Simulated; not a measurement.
**Mending a single-point calculation on WN2**

System: WN2 (3 atoms in the cell, total charge +6).
Method of the first run: DFT, LDA, plane waves, PAW, no spin polarisation.

The structure derives from an entry of the Crystallography Open Database. Some settings of this run were made unusual or wrong on purpose. Text and figures count atoms from 1; the logs count them from 0 in places.

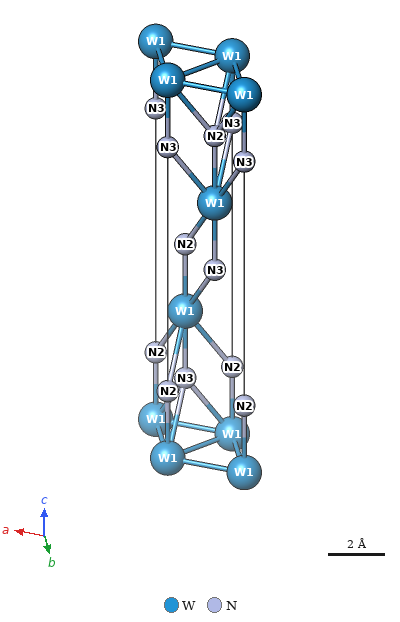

Figure 1. The structure as given in the input (ball-and-stick view of the cell 3 times as large as that of the calculation, set on its symmetry axes, seen at an oblique angle; atoms are numbered from 1 in the order of the input).

### The input, the first run
```yaml
crystal:
  lattice:
    - [1.4857247187, 0.8577835663, 5.1710818225]
    - [-1.4857247187, 0.8577835663, 5.1710818225]
    - [0.0, -1.7155671325, 5.1710818225]
  atoms:
    - { symbol: W, position: [0.0, 0.0, 0.0] }
    - { symbol: "N", position: [0.177, 0.177, 0.177] }
    - { symbol: "N", position: [0.823, 0.823, 0.823] }
basis:
  ecutwfc: 420
kpoints:
  mp_grid: { grid: [24, 24, 24] }
hamiltonian:
  xc: lda
scf:
  occupations: { method: gaussian, width: 0.15 }
  max_iter: 75
output:
  forces: true
  eigenvalues: true
  stress: true
total_charge: 6
```

Command:
```bash
dft run input.yaml --threads 1 --pin off --max-ram 2560MiB --backend cpu --events-out ev --progress --plain --runs-dir out
```

Hardware: 1 thread of Intel Xeon (Granite Rapids), 32 GiB of memory available, shared host.

### Output, shortened to warnings, some set-up lines, iterations and results (the first run)
```
Basis set: ecut = 420 eV, 767 PW (Γ), FFT grids on a1−a3, a2−a3, a3
Symmetry: 12 space group operations
k-points: 1313 of 13824
Initial density: superposition of atomic densities (neutral atoms scaled as one to the charged cell's electrons: chi_scale 0, normalization atom), corrected by the library's trained network
[...]
SCF iter   1: F=—  HF=-10954.830332 eV  |F-HF|=—  |Δ(HF+E_count)|=         —  Δρ=5.14e-1  dr2=2.32e2  ethr=1.77e-3  ⟨swp⟩=4.6  Hψ=100659  notcnv=0
SCF iter   2: F=—  HF=-10931.402413 eV  |F-HF|=—  |Δ(HF+E_count)|=    2.34e1  Δρ=1.46e-1  dr2=1.22e1  ethr=1.77e-3  ⟨swp⟩=3.5  Hψ=53760  notcnv=0
SCF iter   3: F=—  HF=-10927.869246 eV  |F-HF|=—  |Δ(HF+E_count)|=    3.53e0  Δρ=3.37e-2  dr2=8.85e-1  ethr=1.77e-3  ⟨swp⟩=3.5  Hψ=51791  notcnv=0
SCF iter   4: F=—  HF=-10927.738487 eV  |F-HF|=—  |Δ(HF+E_count)|=   1.31e-1  Δρ=1.36e-2  dr2=1.70e-1  ethr=1.77e-3  ⟨swp⟩=2.8  Hψ=39983  notcnv=0
SCF iter   5: F=—  HF=-10927.721814 eV  |F-HF|=—  |Δ(HF+E_count)|=   1.67e-2  Δρ=4.74e-3  dr2=1.34e-2  ethr=9.46e-4  ⟨swp⟩=1.4  Hψ=18288  notcnv=0
SCF iter   6: F=—  HF=-10927.719297 eV  |F-HF|=—  |Δ(HF+E_count)|=   2.52e-3  Δρ=2.47e-3  dr2=5.08e-3  ethr=7.43e-5  ⟨swp⟩=1.6  Hψ=26633  notcnv=0
SCF iter   7: F=—  HF=-10927.718377 eV  |F-HF|=—  |Δ(HF+E_count)|=   9.20e-4  Δρ=2.41e-4  dr2=1.69e-5  ethr=2.82e-5  ⟨swp⟩=2.1  Hψ=20224  notcnv=0
SCF iter   8: F=—  HF=-10927.718375 eV  |F-HF|=—  |Δ(HF+E_count)|=   2.33e-6  Δρ=7.79e-5  dr2=3.92e-6  ethr=9.37e-8  ⟨swp⟩=2.2  Hψ=28976  notcnv=0
SCF iter   9: F=—  HF=-10927.718374 eV  |F-HF|=—  |Δ(HF+E_count)|=   7.13e-7  Δρ=1.98e-5  dr2=3.72e-7  ethr=2.18e-8  ⟨swp⟩=1.9  Hψ=18355  notcnv=0
SCF iter  10: F=-10927.718374 eV  HF=-10927.718374 eV  |F-HF|=4.35e-10  |Δ(HF+E_count)|=   5.43e-8  Δρ=1.38e-6  dr2=5.77e-10  ethr=5.56e-10  ⟨swp⟩=7.9  Hψ=95627  notcnv=0
SCF 1 converged in 10 iterations: F = -10927.718374 eV  dr2 = 5.77e-10
SCF converged after 10 iterations
Free energy (F): -10927.718374 eV
Harris-Foulkes:  -10927.718374 eV  (|F-HF|=4.35e-10)
Internal energy: -10927.703657 eV  (E = F + TS)
E sigma→0 (E₀):  -10927.711015 eV
Entropy (-TS):   -0.014717 eV (-4.906 meV/atom)
Fermi energy:    7.737210 eV
--- Per-component energies (eV) ---
  E_band       = -304.084113
  E_kinetic    = 537.524502
  E_local      = -1129.608827  (includes V_loc(G=0)·N_el)
  E_nonlocal   = 72.090702
  E_hartree    = 324.271766
  E_xc         = -304.865009
  E_vxc        = -288.567012  (∫ρ·V_xc dr)
  E_paw        = -8522.382039  (= ΣΔE_a)
  E_vpaw       = -144.067379  (= ΣTr[D̂ρ^β])
  E_aug_tail   = 0.000057  (compensation charges beyond the density's cutoff)
  E_ewald      = -1905.178049
  E_core_change = 0.443241  (= ΣΔE_core)
  E_smearing   = -0.014717  (= −TS)
  E_closure    = -0.000000  (closes the sum)
  E_deformation_potential = 107.020903  (in the stress; not in F)
  Σ components = -10927.718374   (vs F -10927.718374, Δ=0.00e0)
--- Forces (eV/Å), atoms counted from 1 ---
  atom   1  W     -0.00000000     0.00000000     0.00000000
  atom   2  N      0.00000000    -0.00000000    -0.86926749
  atom   3  N      0.00000000     0.00000000     0.86926749
  max |Σ_I F_I| component: 3.29e-32 eV/Å
--- Stress (GPa, compression-positive) ---
      -20.566676       0.000000       0.000000
        0.000000     -20.566676      -0.000000
        0.000000      -0.000000     -21.552686
  P = ⅓ Tr σ = -20.8953 GPa (-208.953 kbar)
```

What should be changed in this input?

This input holds a deliberate fault: a charge that the system can't hold (`total_charge`). So large a charge makes the cell unphysical, and its energy depends on the uniform background. The run converged all the same; its numbers are those of the faulty input and shouldn't be used.

A run of the same system that converges differs from this input as follows (lines with − go, lines with + come):
```diff
-  max_iter: 75
-total_charge: 6
```

### Output, shortened to warnings, some set-up lines, iterations and results (the second run)
```
Basis set: ecut = 420 eV, 767 PW (Γ), FFT grids on a1−a3, a2−a3, a3
Symmetry: 12 space group operations
k-points: 1313 of 13824
Initial density: superposition of atomic densities (neutral atoms: chi_scale 0, normalization atom), corrected by the library's trained network
[...]
SCF iter   1: F=—  HF=-10868.968183 eV  |F-HF|=—  |Δ(HF+E_count)|=         —  Δρ=1.99e-2  dr2=2.81e-1  ethr=1.77e-3  ⟨swp⟩=5.0  Hψ=90159  notcnv=0
SCF iter   2: F=—  HF=-10868.946078 eV  |F-HF|=—  |Δ(HF+E_count)|=   2.21e-2  Δρ=8.49e-3  dr2=6.55e-2  ethr=1.17e-3  ⟨swp⟩=1.0  Hψ=31515  notcnv=0
SCF iter   3: F=—  HF=-10868.939882 eV  |F-HF|=—  |Δ(HF+E_count)|=   6.20e-3  Δρ=1.62e-3  dr2=1.15e-3  ethr=2.73e-4  ⟨swp⟩=1.0  Hψ=21024  notcnv=0
SCF iter   4: F=—  HF=-10868.939699 eV  |F-HF|=—  |Δ(HF+E_count)|=   1.83e-4  Δρ=1.94e-4  dr2=3.37e-5  ethr=4.80e-6  ⟨swp⟩=1.2  Hψ=22349  notcnv=0
SCF iter   5: F=—  HF=-10868.939699 eV  |F-HF|=—  |Δ(HF+E_count)|=   4.11e-7  Δρ=4.11e-5  dr2=5.86e-7  ethr=1.40e-7  ⟨swp⟩=1.8  Hψ=23607  notcnv=0
SCF iter   6: F=-10868.939699 eV  HF=-10868.939699 eV  |F-HF|=1.57e-8  |Δ(HF+E_count)|=   2.24e-8  Δρ=5.78e-6  dr2=2.41e-8  ethr=4.17e-10  ⟨swp⟩=6.1  Hψ=94363  notcnv=0
SCF 1 converged in 6 iterations: F = -10868.939699 eV  dr2 = 2.41e-8
SCF converged after 6 iterations
Free energy (F): -10868.939699 eV
Harris-Foulkes:  -10868.939699 eV  (|F-HF|=1.57e-8)
Internal energy: -10868.908150 eV  (E = F + TS)
E sigma→0 (E₀):  -10868.923925 eV
Entropy (-TS):   -0.031549 eV (-10.516 meV/atom)
Fermi energy:    11.493253 eV
--- Per-component energies (eV) ---
  E_band       = -204.767314
  E_kinetic    = 681.535464
  E_local      = -1222.109020  (includes V_loc(G=0)·N_el)
  E_nonlocal   = 104.325908
  E_hartree    = 387.485694
  E_xc         = -374.479117
  E_vxc        = -378.563451  (∫ρ·V_xc dr)
  E_paw        = -8540.932365  (= ΣΔE_a)
  E_vpaw       = -164.928004  (= ΣTr[D̂ρ^β])
  E_aug_tail   = 0.000093  (compensation charges beyond the density's cutoff)
  E_ewald      = -1905.178049
  E_core_change = 0.443241  (= ΣΔE_core)
  E_smearing   = -0.031549  (= −TS)
  E_closure    = 0.000000  (closes the sum)
  Σ components = -10868.939699   (vs F -10868.939699, Δ=0.00e0)
--- Forces (eV/Å), atoms counted from 1 ---
  atom   1  W      0.00000000     0.00000000     0.00000000
  atom   2  N      0.00000000    -0.00000000    -0.41960971
  atom   3  N      0.00000000     0.00000000     0.41960971
  max |Σ_I F_I| component: 5.55e-17 eV/Å
--- Stress (GPa, compression-positive) ---
      -31.366225       0.000000      -0.000000
        0.000000     -31.366225      -0.000000
        0.000000      -0.000000     -32.779880
  P = ⅓ Tr σ = -31.8374 GPa (-318.374 kbar)
```

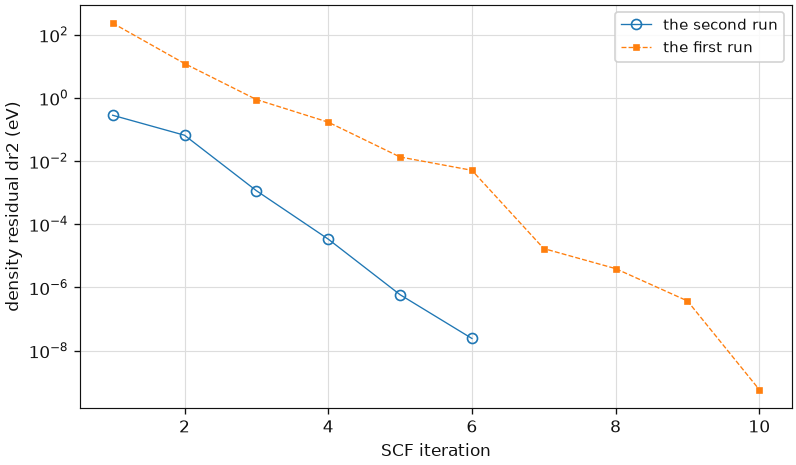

Figure 2. Convergence of the two runs: density residual dr2 against the SCF iteration. The second run takes 6 iterations in all, and the first run takes 10.

### The two runs side by side

| quantity | the first run | the second run |
| --- | --- | --- |
| outcome | converged | converged |
| free energy per atom (eV) | −3642.5728 | −3622.9799 |
| energy per atom, smearing taken to zero (eV) | −3642.5703 | −3622.9746 |
| gap on the mesh (eV) | 0.00 | 0.00 |
| pressure (GPa) | −20.90 | −31.84 |
| largest force (eV/Å) | 0.869 | 0.420 |
| SCF iterations | 10 | 6 |
| irreducible k-points | 1313 | 1313 |
| plane waves at Γ | 767 | 767 |
| wall time (shared host) | 31 s | 21 s |

The total energies belong to different systems, so their difference says nothing on which is more stable or more accurate. The pressure goes from −20.90 to −31.84 GPa. The largest force goes from 0.869 to 0.420 eV/Å. A charged cell is computed with a uniform neutralising background, so its energy and pressure depend on the cell and aren't those of a real crystal. The SCF takes 6 iterations against 10. On the same kind of shared host the second run took about 0.67 times as long.

Notes on the second run: Spin–orbit coupling is left out, which matters for W. The cell is under a tension of 32 GPa at this level, so it is not at its volume of zero pressure.
